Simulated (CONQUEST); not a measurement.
## Run report: O, geometry relaxation (part 2 of 3)

O (Fmmm, 8 atoms in the cell); Kohn-Sham DFT of a periodic cell, RPBE, PseudoDojo NC PBE, no spin polarisation (CONQUEST 1.3); 5×4×2 k-mesh, fermi-dirac of 0.1 eV. The structure derives from a Materials Project entry. It belongs to a series of runs on one base structure; here: edges of the box strained at random at fixed volume.

Geometry of the input (Å; fractional positions):
```
3.0925  0.0000  0.0000
0.0000  3.7093  0.0000
0.0000  0.0000  7.7171
O  0.0000  0.0000  0.4211
O  0.0000  0.5000  0.9211
O  0.5000  0.0000  0.9211
O  0.5000  0.5000  0.4211
O  0.0000  0.0000  0.5789
O  0.0000  0.5000  0.0789
O  0.5000  0.0000  0.0789
O  0.5000  0.5000  0.5789
```

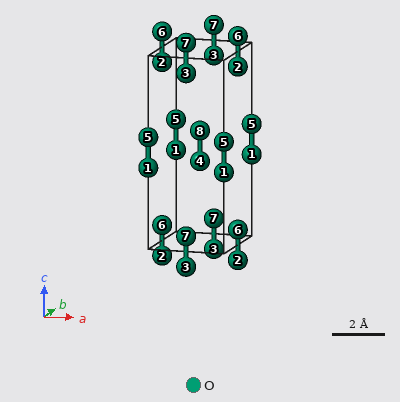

The structure as given in the input (ball-and-stick view of the cell of the calculation, seen slightly off an axis; atoms are numbered from 1 in the order of the input).

Log, continued
```
          Free Energy (E-TS)               :      -131.353393417159282 Ha
          Harris-Foulkes Energy            :      -131.346444239758029 Ha
          Free Energy (E-TS)               :      -131.353393302881642 Ha
          Harris-Foulkes Energy            :      -131.346444141359115 Ha
          Free Energy (E-TS)               :      -131.353393204652008 Ha
          Harris-Foulkes Energy            :      -131.346444251507251 Ha
          Free Energy (E-TS)               :      -131.353393313955252 Ha
          Harris-Foulkes Energy            :      -131.346444200985019 Ha
          Free Energy (E-TS)               :      -131.353393263408066 Ha
          Harris-Foulkes Energy            :      -131.346444684607036 Ha
          Free Energy (E-TS)               :      -131.353393747406983 Ha
          Harris-Foulkes Energy            :      -131.346444483532224 Ha
          Free Energy (E-TS)               :      -131.353393545927048 Ha
          Harris-Foulkes Energy            :      -131.346444746590379 Ha
          Free Energy (E-TS)               :      -131.353393809159940 Ha
          Harris-Foulkes Energy            :      -131.346443937013021 Ha
          Free Energy (E-TS)               :      -131.353392998410072 Ha
          Harris-Foulkes Energy            :      -131.346444265264068 Ha
          Free Energy (E-TS)               :      -131.353393326991494 Ha
          Harris-Foulkes Energy            :      -131.346444141846149 Ha
          Free Energy (E-TS)               :      -131.353393203446984 Ha
      PulayMixSC: Reached SCF tolerance of  0.41544E-07 after     35 iterations
      | Number of electrons      =        48.000014
      | GS Energy as E-(1/2)TS   =      -131.349918672646567 Ha
      | Free Energy as E-TS      =      -131.353393203446984 Ha
      |* Harris-Foulkes energy   =      -131.346444141846149 Ha
      |* DFT total energy        =      -131.346444141812299 Ha

      force: Forces on atoms (Ha/A )
      force:  Atom   X              Y              Z
      force:     1   0.0000000000   0.0000000000   0.0637861902
      force:     2   0.0000000000  -0.0000000000   0.0637874469
      force:     3  -0.0000000000   0.0000000000   0.0637879777
      force:     4  -0.0000000000   0.0000000000   0.0637864146
      force:     5   0.0000000000  -0.0000000000  -0.0637874551
      force:     6   0.0000000000   0.0000000000  -0.0637863219
      force:     7  -0.0000000000   0.0000000000  -0.0637854998
      force:     8  -0.0000000000   0.0000000000  -0.0637872668

      force: Maximum force :        0.06378798(Ha/A ) on atom         3 in z direction
      force: Force Residual:        0.06378682 Ha/A
      force: Total stress:         -4.24488673     0.00000000     0.00000000 GPa
                             0.00000000    -4.32874993     0.00000000
                             0.00000000     0.00000000    13.97944748
      force: Average pressure:     -1.80193694 GPa

      get_E_and_F: Change in energy during last step of electronic optimisation:  0.12342E-06
          Harris-Foulkes Energy            :      -131.353613480032692 Ha
          Free Energy (E-TS)               :      -131.360586795472614 Ha
          Harris-Foulkes Energy            :      -131.352237216486770 Ha
          Free Energy (E-TS)               :      -131.359218240636011 Ha
          Harris-Foulkes Energy            :      -131.352118833105123 Ha
          Free Energy (E-TS)               :      -131.359100441760290 Ha
          Harris-Foulkes Energy            :      -131.352123553178018 Ha
          Free Energy (E-TS)               :      -131.359103593000498 Ha
          Harris-Foulkes Energy            :      -131.352144976959039 Ha
          Free Energy (E-TS)               :      -131.359119479209909 Ha
          Harris-Foulkes Energy            :      -131.352118311185620 Ha
          Free Energy (E-TS)               :      -131.359098192749400 Ha
          Harris-Foulkes Energy            :      -131.352121460553519 Ha
          Free Energy (E-TS)               :      -131.359101629802353 Ha
          Harris-Foulkes Energy            :      -131.352114148350296 Ha
          Free Energy (E-TS)               :      -131.359095458317483 Ha
          Harris-Foulkes Energy            :      -131.352113609155111 Ha
          Free Energy (E-TS)               :      -131.359094980479426 Ha
          Harris-Foulkes Energy            :      -131.352113657170918 Ha
          Free Energy (E-TS)               :      -131.359095027687289 Ha
          Harris-Foulkes Energy            :      -131.352115927460062 Ha
          Free Energy (E-TS)               :      -131.359096657239235 Ha
          Harris-Foulkes Energy            :      -131.352114005005348 Ha
          Free Energy (E-TS)               :      -131.359095239222057 Ha
          Harris-Foulkes Energy            :      -131.352113246569559 Ha
          Free Energy (E-TS)               :      -131.359094588046844 Ha
          Harris-Foulkes Energy            :      -131.352113689227139 Ha
          Free Energy (E-TS)               :      -131.359095030286682 Ha
          Harris-Foulkes Energy            :      -131.352113270843773 Ha
          Free Energy (E-TS)               :      -131.359094596270666 Ha
          Harris-Foulkes Energy            :      -131.352113639487868 Ha
          Free Energy (E-TS)               :      -131.359094964445660 Ha
          Harris-Foulkes Energy            :      -131.352113880543072 Ha
          Free Energy (E-TS)               :      -131.359095205438223 Ha
          Harris-Foulkes Energy            :      -131.352113632571331 Ha
          Free Energy (E-TS)               :      -131.359094947208973 Ha
          Harris-Foulkes Energy            :      -131.352113616287454 Ha
          Free Energy (E-TS)               :      -131.359094934048244 Ha
          Harris-Foulkes Energy            :      -131.352114141256806 Ha
          Free Energy (E-TS)               :      -131.359095459074581 Ha
          Harris-Foulkes Energy            :      -131.352113587861226 Ha
          Free Energy (E-TS)               :      -131.359094904052512 Ha
          Harris-Foulkes Energy            :      -131.352114096478431 Ha
          Free Energy (E-TS)               :      -131.359095411395458 Ha
          Harris-Foulkes Energy            :      -131.352113765750261 Ha
          Free Energy (E-TS)               :      -131.359095050005294 Ha
          Harris-Foulkes Energy            :      -131.352113322440857 Ha
          Free Energy (E-TS)               :      -131.359094635327494 Ha
          Harris-Foulkes Energy            :      -131.352113202128578 Ha
          Free Energy (E-TS)               :      -131.359094514885754 Ha
          Harris-Foulkes Energy            :      -131.352113617023889 Ha
          Free Energy (E-TS)               :      -131.359094930075798 Ha
          Harris-Foulkes Energy            :      -131.352113676116090 Ha
          Free Energy (E-TS)               :      -131.359094988276610 Ha
          Harris-Foulkes Energy            :      -131.352113867230656 Ha
          Free Energy (E-TS)               :      -131.359095179504635 Ha
      PulayMixSC: Reached SCF tolerance of  0.63108E-07 after     28 iterations
      | Number of electrons      =        48.000011
      | GS Energy as E-(1/2)TS   =      -131.355604523367646 Ha
      | Free Energy as E-TS      =      -131.359095179504635 Ha
      |* Harris-Foulkes energy   =      -131.352113867230656 Ha
      |* DFT total energy        =      -131.352113867164746 Ha

      force: Forces on atoms (Ha/A )
      force:  Atom   X              Y              Z
      force:     1   0.0000000000   0.0000000000   0.0176842220
      force:     2   0.0000000000  -0.0000000000   0.0176822822
      force:     3  -0.0000000000   0.0000000000   0.0176826270
      force:     4  -0.0000000000   0.0000000000   0.0176843981
      force:     5   0.0000000000  -0.0000000000  -0.0176824284
      force:     6   0.0000000000   0.0000000000  -0.0176839687
      force:     7  -0.0000000000   0.0000000000  -0.0176843406
      force:     8  -0.0000000000   0.0000000000  -0.0176825975

      force: Maximum force :        0.01768440(Ha/A ) on atom         4 in z direction
      force: Force Residual:        0.01768336 Ha/A
      force: Total stress:         -3.26940297     0.00000000     0.00000000 GPa
                             0.00000000    -2.97672824     0.00000000
                             0.00000000     0.00000000     1.69215684
      force: Average pressure:      1.51799146 GPa

      get_E_and_F: Change in energy during last step of electronic optimisation: -0.19111E-06
      safemin: exit after    4 iterations with energy     -131.3521138672 Ha

      Simulation cell dimensions:     3.0925 A  x     3.7093 A  x     7.7171 A

      Atomic coordinates (A )
         Atom         X         Y         Z  Species
            1   -0.0000   -0.0000    5.9457        1
            2    0.0000    3.5048   13.2374        1
            3    2.9220   -0.0000   13.2374        1
            4    2.9220    3.5048    5.9457        1
            5   -0.0000    0.0000    8.6375        1
            6   -0.0000    3.5048    1.3459        1
            7    2.9220   -0.0000    1.3459        1
            8    2.9220    3.5048    8.6375        1

    GeomOpt - Iter:    1 MaxF:   0.01768440 Ha/A  E:    -131.35211387 Ha dE:    -0.17924697 Ha

    Force Residual:              0.01768336 Ha/A
    Maximum force:               0.01768440 Ha/A
    Force tolerance:             0.00188973 Ha/A
    Energy change:              -0.17924697 Ha
    cg_run: gamma =   0.03243760
    cg_run: search dot gradient < zero. Reset direction  -0.220304E-04

      safemin: seeking bracketing triplet of points

          Harris-Foulkes Energy            :      -131.352416630142784 Ha
          Free Energy (E-TS)               :      -131.359401149379408 Ha
          Harris-Foulkes Energy            :      -131.352386948627327 Ha
          Free Energy (E-TS)               :      -131.359372566623307 Ha
          Harris-Foulkes Energy            :      -131.352397190734450 Ha
          Free Energy (E-TS)               :      -131.359379974328135 Ha
          Harris-Foulkes Energy            :      -131.352383716393632 Ha
          Free Energy (E-TS)               :      -131.359369517661861 Ha
          Harris-Foulkes Energy            :      -131.352383626588988 Ha
          Free Energy (E-TS)               :      -131.359369304349315 Ha
          Harris-Foulkes Energy            :      -131.352384389574212 Ha
          Free Energy (E-TS)               :      -131.359370011140300 Ha
          Harris-Foulkes Energy            :      -131.352383596442678 Ha
          Free Energy (E-TS)               :      -131.359369368171656 Ha
          Harris-Foulkes Energy            :      -131.352383687068311 Ha
          Free Energy (E-TS)               :      -131.359369372940620 Ha
          Harris-Foulkes Energy            :      -131.352383754740941 Ha
          Free Energy (E-TS)               :      -131.359369448739415 Ha
          Harris-Foulkes Energy            :      -131.352384045298038 Ha
          Free Energy (E-TS)               :      -131.359369517272285 Ha
          Harris-Foulkes Energy            :      -131.352383670423393 Ha
          Free Energy (E-TS)               :      -131.359369357662217 Ha
          Harris-Foulkes Energy            :      -131.352383645211660 Ha
          Free Energy (E-TS)               :      -131.359369333086562 Ha
          Harris-Foulkes Energy            :      -131.352384005157774 Ha
          Free Energy (E-TS)               :      -131.359369695229844 Ha
          Harris-Foulkes Energy            :      -131.352383791112004 Ha
          Free Energy (E-TS)               :      -131.359369479252621 Ha
          Harris-Foulkes Energy            :      -131.352383774483570 Ha
          Free Energy (E-TS)               :      -131.359369462506095 Ha
          Harris-Foulkes Energy            :      -131.352383976221347 Ha
          Free Energy (E-TS)               :      -131.359369664243872 Ha
          Harris-Foulkes Energy            :      -131.352383549068946 Ha
          Free Energy (E-TS)               :      -131.359369236374107 Ha
          Harris-Foulkes Energy            :      -131.352383773551566 Ha
          Free Energy (E-TS)               :      -131.359369460344851 Ha
          Harris-Foulkes Energy            :      -131.352383434196497 Ha
          Free Energy (E-TS)               :      -131.359369121030397 Ha
          Harris-Foulkes Energy            :      -131.352383409521593 Ha
          Free Energy (E-TS)               :      -131.359369096334945 Ha
      PulayMixSC: Reached SCF tolerance of  0.73326E-07 after     20 iterations
      | Number of electrons      =        48.000016
      | GS Energy as E-(1/2)TS   =      -131.355876252928255 Ha
      | Free Energy as E-TS      =      -131.359369096334945 Ha
      |* Harris-Foulkes energy   =      -131.352383409521593 Ha
      |* DFT total energy        =      -131.352383409419701 Ha
      get_E_and_F: Change in energy during last step of electronic optimisation:  0.24675E-07
          Harris-Foulkes Energy            :      -131.352544638382966 Ha
          Free Energy (E-TS)               :      -131.359533458309841 Ha
          Harris-Foulkes Energy            :      -131.352515138910888 Ha
          Free Energy (E-TS)               :      -131.359504930776524 Ha
          Harris-Foulkes Energy            :      -131.352641356385959 Ha
          Free Energy (E-TS)               :      -131.359585312956483 Ha
          Harris-Foulkes Energy            :      -131.352513216427752 Ha
          Free Energy (E-TS)               :      -131.359502949625778 Ha
          Harris-Foulkes Energy            :      -131.352511895528693 Ha
          Free Energy (E-TS)               :      -131.359502081035515 Ha
          Harris-Foulkes Energy            :      -131.352511932442013 Ha
          Free Energy (E-TS)               :      -131.359502001390325 Ha
          Harris-Foulkes Energy            :      -131.352512022777205 Ha
          Free Energy (E-TS)               :      -131.359502123143074 Ha
          Harris-Foulkes Energy            :      -131.352511215771926 Ha
          Free Energy (E-TS)               :      -131.359501304703400 Ha
          Harris-Foulkes Energy            :      -131.352511156280968 Ha
          Free Energy (E-TS)               :      -131.359501183277132 Ha
          Harris-Foulkes Energy            :      -131.352511189988320 Ha
          Free Energy (E-TS)               :      -131.359501219453847 Ha
          Harris-Foulkes Energy            :      -131.352511584820576 Ha
          Free Energy (E-TS)               :      -131.359501643209171 Ha
          Harris-Foulkes Energy            :      -131.352512147393895 Ha
          Free Energy (E-TS)               :      -131.359501984058113 Ha
          Harris-Foulkes Energy            :      -131.352511704764169 Ha
          Free Energy (E-TS)               :      -131.359501748281701 Ha
          Harris-Foulkes Energy            :      -131.352511087122252 Ha
          Free Energy (E-TS)               :      -131.359501128903361 Ha
          Harris-Foulkes Energy            :      -131.352511292277597 Ha
          Free Energy (E-TS)               :      -131.359501324253443 Ha
          Harris-Foulkes Energy            :      -131.352511710777122 Ha
          Free Energy (E-TS)               :      -131.359501745854772 Ha
          Harris-Foulkes Energy            :      -131.352511125772025 Ha
          Free Energy (E-TS)               :      -131.359501159243933 Ha
          Harris-Foulkes Energy            :      -131.352511190816074 Ha
          Free Energy (E-TS)               :      -131.359501220651111 Ha
          Harris-Foulkes Energy            :      -131.352511521564679 Ha
          Free Energy (E-TS)               :      -131.359501552414855 Ha
          Harris-Foulkes Energy            :      -131.352512028411667 Ha
          Free Energy (E-TS)               :      -131.359502059376155 Ha
          Harris-Foulkes Energy            :      -131.352511115231863 Ha
          Free Energy (E-TS)               :      -131.359501143645616 Ha
          Harris-Foulkes Energy            :      -131.352511110810582 Ha
          Free Energy (E-TS)               :      -131.359501139470495 Ha
          Harris-Foulkes Energy            :      -131.352511617725156 Ha
          Free Energy (E-TS)               :      -131.359501646905073 Ha
          Harris-Foulkes Energy            :      -131.352511438613590 Ha
          Free Energy (E-TS)               :      -131.359501467476036 Ha
      PulayMixSC: Reached SCF tolerance of  0.48483E-07 after     24 iterations
      | Number of electrons      =        48.000019
      | GS Energy as E-(1/2)TS   =      -131.356006453044813 Ha
      | Free Energy as E-TS      =      -131.359501467476036 Ha
      |* Harris-Foulkes energy   =      -131.352511438613590 Ha
      |* DFT total energy        =      -131.352511438567916 Ha
      get_E_and_F: Change in energy during last step of electronic optimisation:  0.17911E-06
          Harris-Foulkes Energy            :      -131.352458377134923 Ha
          Free Energy (E-TS)               :      -131.359454441807117 Ha
          Harris-Foulkes Energy            :      -131.352338509826836 Ha
          Free Energy (E-TS)               :      -131.359336951373137 Ha
          Harris-Foulkes Energy            :      -131.352349546933965 Ha
          Free Energy (E-TS)               :      -131.359340696886676 Ha
          Harris-Foulkes Energy            :      -131.352328084255277 Ha
          Free Energy (E-TS)               :      -131.359326830350227 Ha
          Harris-Foulkes Energy            :      -131.352329278075928 Ha
          Free Energy (E-TS)               :      -131.359327789850596 Ha
          Harris-Foulkes Energy            :      -131.352328238500178 Ha
          Free Energy (E-TS)               :      -131.359326911364263 Ha
          Harris-Foulkes Energy            :      -131.352327991180317 Ha
          Free Energy (E-TS)               :      -131.359326796297381 Ha
          Harris-Foulkes Energy            :      -131.352328063045206 Ha
          Free Energy (E-TS)               :      -131.359326760547219 Ha
          Harris-Foulkes Energy            :      -131.352328113518467 Ha
          Free Energy (E-TS)               :      -131.359326748112778 Ha
          Harris-Foulkes Energy            :      -131.352327592444709 Ha
          Free Energy (E-TS)               :      -131.359326235387130 Ha
          Harris-Foulkes Energy            :      -131.352327994039882 Ha
          Free Energy (E-TS)               :      -131.359326694053578 Ha
```

The RPBE relaxation behind this took 55 s (wall time) on one thread of Intel Xeon Platinum 8488C (Sapphire Rapids). The command was `OMP_NUM_THREADS=1 Conquest`. The host was shared, so the time is rough.
